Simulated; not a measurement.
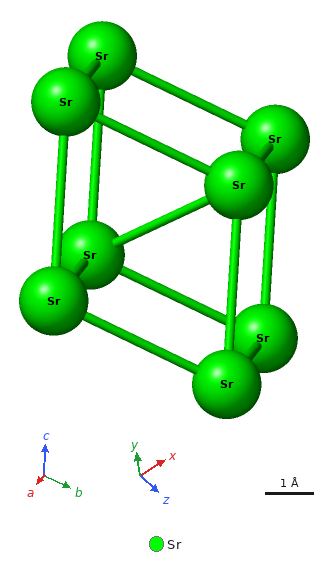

Energy scan for solid Sr (Im-3m), in which the cell is strained equally along x and y and separately along z, with the atoms kept at their fractional coordinates. x, y and z are the Cartesian axes of the input. The picture shows the reference cell. The picture is a ball-and-stick view of the cell of the calculation, seen slightly off an axis.

Method: DFT r2SCAN, scalar-relativistic, plane waves, PAW. Set-up: plane-wave cutoff 500 eV; k-point mesh 14 × 14 × 14; occupations gaussian; smearing width 0.15 eV; no spin polarisation. Energies (free energies at the smearing named) are counted from the cell as listed in its source, which wasn't relaxed.

```
CELL_PARAMETERS angstrom
-2.42500 2.42500 2.42500
2.42500 -2.42500 2.42500
2.42500 2.42500 -2.42500
ATOMIC_POSITIONS crystal
Sr 0.00000 0.00000 0.00000
```

Question: Give the energy at each point on a grid with rows −0.030, −0.015, 0.000, 0.015, 0.030 and columns −0.030, −0.015, 0.000, 0.015, 0.030 (strain along x and y; strain along z).

Answer: Rows: strain along x and y; columns: strain along z; values in meV/atom.

|  | −0.030 | −0.015 | 0.000 | 0.015 | 0.030 |
| --- | --- | --- | --- | --- | --- |
| −0.030 | 9.1 | 5.4 | 2.6 | 0.8 | −0.4 |
| −0.015 | 2.5 | 0.5 | −0.5 | −0.7 | −0.1 |
| 0.000 | −0.3 | −0.6 | 0.0 | 1.4 | 3.6 |
| 0.015 | 0.1 | 1.4 | 3.7 | 6.7 | 10.5 |
| 0.030 | 3.8 | 6.6 | 10.4 | 15.0 | 20.3 |

In pairs of (strain along x and y; strain along z): the lowest computed points lie at (−0.015, 0.015), (0.000, −0.015) (−0.7 meV/atom), the highest at (0.030, 0.030) (20.3 meV/atom). The valley is tilted: raising the in-plane strain is made harder by raising the strain along z. Over the ranges scanned the energy rises more along the first axis, the in-plane strain. The pressure runs from −1.0 GPa at (0.030, 0.030) to 0.9 GPa at (−0.030, −0.030).

Cost: 25 of the runs behind this (r2SCAN single point) took 7.8 to 29 s of wall time each (median 19 s), on one thread of Arm Neoverse V1. Launch command: `dft run input.yaml --threads 1 --pin off --max-ram 2560MiB --backend cpu --events-out ev --progress --plain --runs-dir out`. The hosts were shared, and the program was a development build.
